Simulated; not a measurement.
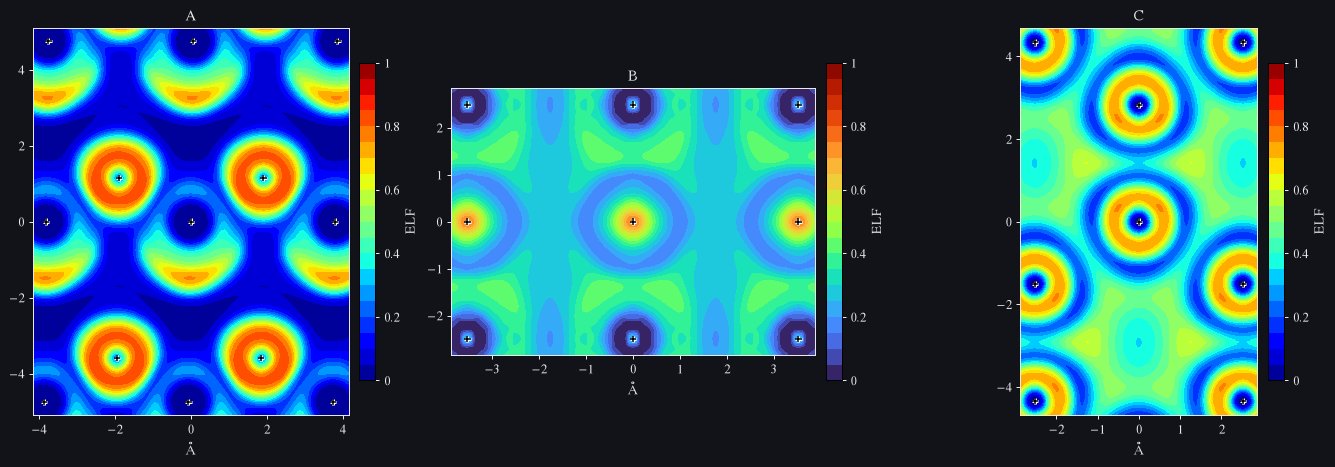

The ELF of 3 systems, each on a plane through atoms (crosses mark nuclei in the plane).

Method: DFT PBEsol, scalar-relativistic, plane waves, PAW.

System 1: SnO, the (100) plane of the calculation cell. Space group C2/m; a structure from a database of computed crystals, not necessarily the ambient phase; changed on purpose from its base cell (strain +0.0175 x Voigt [0, 0, 0, 1, 0, 0], atoms carried along).

```
Sn O
1.0
     2.69103   -2.69103   -0.02355
     2.69103    2.69103    0.02355
     0.00000    0.08315    9.50277
Sn O
4 4
Direct
  0.75001 0.24999 0.87123
  0.24999 0.75001 0.12877
  0.74999 0.25001 0.37123
  0.25001 0.74999 0.62877
  0.25000 0.25000 0.25000
  0.75000 0.75000 0.75000
  0.25000 0.25000 0.75000
  0.75000 0.75000 0.25000
```

System 2: Ni₃Ge, the (001) plane of the calculation cell. Space group Pm-3m; a cell that goes back to a database of computed crystals (as listed there, or changed since), not necessarily the ambient phase; computed without spin polarisation.

System 3: Ta₂Si, the (110) plane of the conventional cell. Space group I4/mcm; a cell that goes back to a database of computed crystals (as listed there, or changed since), not necessarily the ambient phase.

Match each panel to its system.

Panel A is system 1, SnO: the plane holds Sn and O. Sn–O (2.21 Å): the ELF peaks at about 0.85 in the valence shell of O, 0.6 Å from its nucleus, and is about 0.20 at the midpoint; no shared electron pair shows on this line. Panel B is system 2, Ni₃Ge: the plane holds Ni and Ge. Ni–Ge (2.49 Å): the ELF is about 0.35 at the midpoint. Panel C is system 3, Ta₂Si: the plane holds Ta. Ta–Ta (2.83 Å): the ELF is about 0.35 at the midpoint.

Wall time of the runs: PBEsol cell relaxation (6 atoms), 2.1 min on one thread of Arm Neoverse V1; PBEsol single point (2 runs, 8 to 16 atoms), 65 s to 4.7 min each on 2 threads of Intel Xeon at 2.5 GHz (Skylake/Cascade Lake). Launch command of the longest: `dft run input.yaml --threads 2 --pin off --max-ram 5120MiB --backend cpu --events-out ev --progress --plain --runs-dir out`. This isn't a like-for-like benchmark. The hosts were shared with other jobs. The program was a development build.
